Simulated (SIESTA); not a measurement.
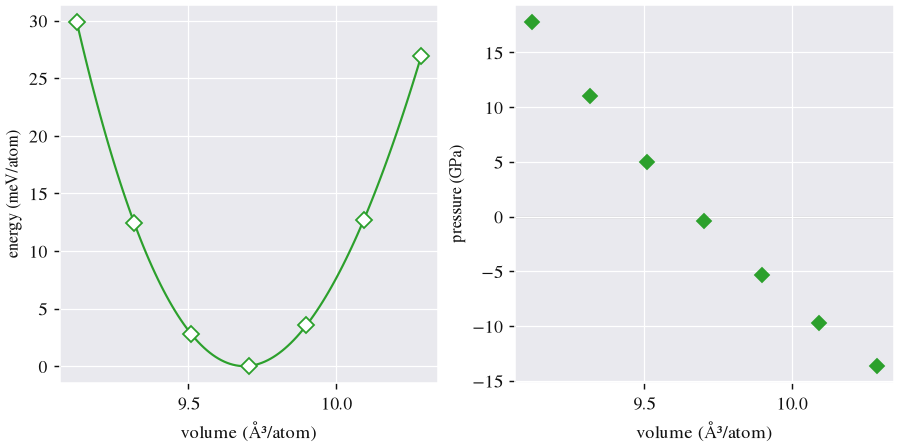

Plotted: energy and pressure against volume for TiO₂, space group P2_1/c (No. 14).

The given structure:
```cif
data_structure
_symmetry_space_group_name_H-M 'P 1'
_symmetry_Int_Tables_number 1
_cell_length_a 4.8127
_cell_length_b 4.8719
_cell_length_c 5.0410
_cell_angle_alpha 90.000
_cell_angle_beta 99.856
_cell_angle_gamma 90.000
_cell_volume 116.45
loop_
_atom_site_label
_atom_site_type_symbol
_atom_site_fract_x
_atom_site_fract_y
_atom_site_fract_z
_atom_site_occupancy
Ti1 Ti 0.27744 0.05281 0.21315 1
Ti2 Ti 0.72256 0.55281 0.28685 1
Ti3 Ti 0.72256 0.94719 0.78685 1
Ti4 Ti 0.27744 0.44719 0.71315 1
O1 O 0.06384 0.17697 0.85156 1
O2 O 0.93616 0.67697 0.64844 1
O3 O 0.93616 0.82303 0.14844 1
O4 O 0.06384 0.32303 0.35156 1
O5 O 0.44536 0.75763 0.46677 1
O6 O 0.55464 0.25763 0.03323 1
O7 O 0.55464 0.24237 0.53323 1
O8 O 0.44536 0.74237 0.96677 1
```

Computed with SIESTA 5.4.2: DFT in numerical atomic orbitals with pseudopotentials, no spin polarisation; energies at scaled volumes of the given cell, shape and fractions fixed, counted from the fit's minimum, third-order Birch-Murnaghan fit. Level: PBEsol.

- k mesh: 4×4×4
- occupations: Fermi–Dirac
- smearing width: 0.05 eV
- potentials: PseudoDojo 0.4 standard, converted to PSML, two zetas on semicore shells
- program settings: basis DZP, mesh cutoff 800 Ry

Q: What equilibrium volume and bulk modulus follow from the curve?

A: A third-order Birch–Murnaghan fit gives V0 = 9.69 Å³/atom, B0 = 260 GPa and B′ = 4.3.

Q: How does the pressure vary with volume?

A: It falls from 17.79 GPa at volume 9.12 Å³/atom to −13.67 GPa at 10.29 Å³/atom, and changes sign near 9.69 Å³/atom.

Limits of the calculation: mulliken charges of long orbitals; the atomic fractions, and in a volume scan the shape, are frozen while scaling, which makes layered, chain and framework solids too stiff.

Time and hardware: a run of the PBEsol equation of state behind this (12 atoms in its input) took 26 min on one thread of Arm Neoverse V2. The host was shared with other jobs.
